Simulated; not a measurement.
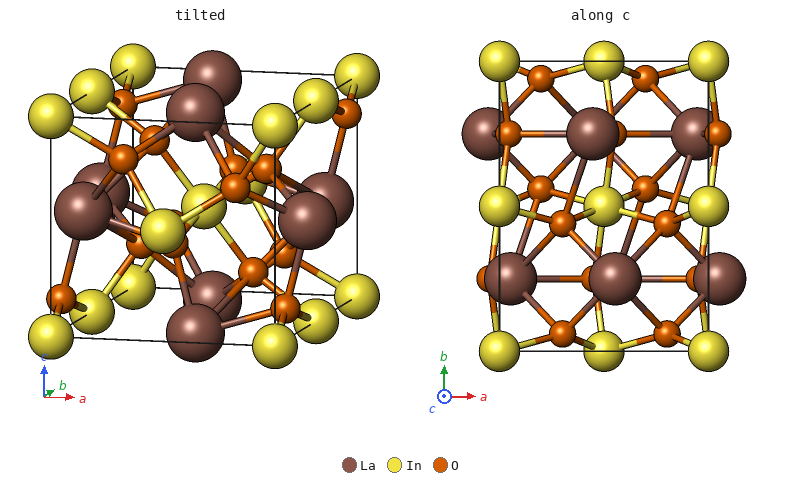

Ball-and-stick drawing of the structure, looking slightly off an axis and along the c axis. The lines enclose the conventional unit cell; boundary atoms appear with their images.

LaInO₃, space group Pnma (No. 62), a = 5.950 Å, b = 8.250 Å, c = 5.735 Å, α = 90.00°, β = 90.00°, γ = 90.00°. The model was built from a structure listed in the Materials Project. Earlier steps of the study may have refined or changed the cell and positions. It went into a calculation with the program.

This one geometry was computed with an electronic-structure code (DFT, plane waves, PAW) at five levels of theory: HSE06, PBE0, r2SCAN, PBE with spin-orbit coupling and PBE. It was relaxed beforehand with r2SCAN.

> Which level gives the highest pressure at this volume, and what does that say about its equilibrium volume?

Highest: PBE with spin-orbit coupling (3.7 GPa) and PBE (3.8 GPa), which points to the largest equilibrium volume. Lowest, with the smallest volume: HSE06 (-1.1 GPa) and PBE0 (-1.1 GPa). Levels within 0.5 GPa of each other can't be told apart.

> How does the band gap change with the level of theory?

PBE with spin-orbit coupling: a gap of 2.91 eV, direct; PBE: a gap of 2.92 eV, direct; r2SCAN: a gap of 3.50 eV, direct; HSE06: a gap of 4.31 eV, direct; PBE0: a gap of 5.03 eV, direct.

> Collect the results in a table.

| level | cutoff (eV) | k-mesh of the run's cell | gap (eV) | pressure (GPa) |
| --- | --- | --- | --- | --- |
| HSE06 | 420 | 4×2×4 | 4.31 | -1.1 |
| PBE0 | 420 | 4×2×4 | 5.03 | -1.1 |
| r2SCAN | 500 | 4×4×4 | 3.50 | 0.0 |
| PBE with spin-orbit coupling | 420 | 4×4×4 | 2.91 | 3.7 |
| PBE | 420 | 4×4×4 | 2.92 | 3.8 |

Gaps are taken on the k-mesh, the band path or extra points of each run.

Time and hardware: 5 timed runs behind this (inputs of 20 atoms) took 15 s to 4.5 min of wall time each (median 24 s), on one NVIDIA H100 GPU, with 2 threads of AMD EPYC 7R13 (Zen 3). Among them: r2SCAN single point, 15 s; PBE band structure, 24 s; PBE0 single point, 3.4 min; HSE06 single point, 4.5 min. Each time covers all that its run computed. The hosts were shared, and the program was a development build.
